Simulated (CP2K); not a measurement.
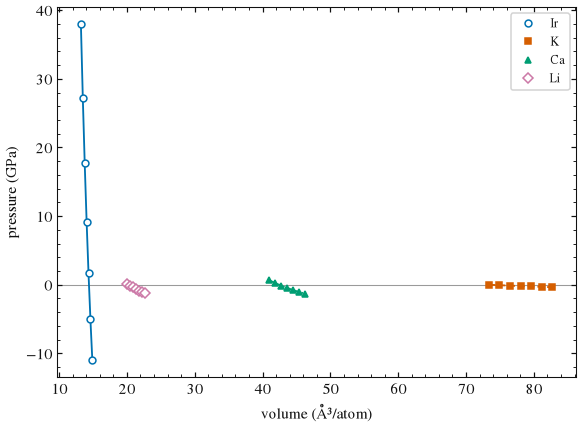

The picture above shows the pressure against volume, with one curve for each element, for Ca, Ir, K and Li (all in space group Fm-3m (No. 225)).

Computed with CP2K 2026.2: DFT in Gaussian orbitals with a plane-wave density, no spin polarisation; energies at scaled volumes of the given cell, shape and fractions fixed, counted from the fit's minimum, third-order Birch-Murnaghan fit. Level: PBE.

| setting | value |
| --- | --- |
| occupations | Fermi–Dirac |
| smearing width | 0.05 eV |
| potentials | GTH PBE with UZH TZVP basis |
| density cutoff | 6123 eV |

Settings that differ: Ir: k mesh 12×12×12; K: k mesh 7×7×7; Ca: k mesh 8×8×8; Li: k mesh 10×10×10.

Q: Order the curves by fitted equilibrium volume, smallest first.

A: Ir 14.406, Li 20.330, Ca 42.449, K 73.363 Å³/atom.

Q: For Ir: what does the pressure do across the range?

A: It falls from 37.99 GPa at volume 13.22 Å³/atom to −11.00 GPa at 14.90 Å³/atom, and changes sign near 14.41 Å³/atom.

Limits of the calculation: the fit and the printed pressures may not fully agree, or the minimum may lie near the end of the range (K).

The computed values:

Ir:
| volume (Å³/atom) | pressure (GPa) |
| --- | --- |
| 13.22 | 37.99 |
| 13.50 | 27.25 |
| 13.78 | 17.70 |
| 14.06 | 9.20 |
| 14.34 | 1.65 |
| 14.62 | −5.05 |
| 14.90 | −11.00 |

K:
| volume (Å³/atom) | pressure (GPa) |
| --- | --- |
| 73.36 | 0.00 |
| 74.92 | −0.07 |
| 76.48 | −0.14 |
| 78.05 | −0.20 |
| 79.61 | −0.25 |
| 81.17 | −0.30 |
| 82.73 | −0.35 |

Ca:
| volume (Å³/atom) | pressure (GPa) |
| --- | --- |
| 41.01 | 0.64 |
| 41.89 | 0.24 |
| 42.76 | −0.13 |
| 43.63 | −0.46 |
| 44.50 | −0.77 |
| 45.38 | −1.04 |
| 46.25 | −1.30 |

Li:
| volume (Å³/atom) | pressure (GPa) |
| --- | --- |
| 20.07 | 0.18 |
| 20.50 | −0.11 |
| 20.93 | −0.38 |
| 21.35 | −0.63 |
| 21.78 | −0.85 |
| 22.21 | −1.06 |
| 22.64 | −1.25 |

Time and hardware: 4 timed runs behind this (PBE equation of state) took 75 s to 11 min of wall time each, on one thread of various Arm Neoverse and Intel Xeon processors. The hosts were shared, so the times are rough.
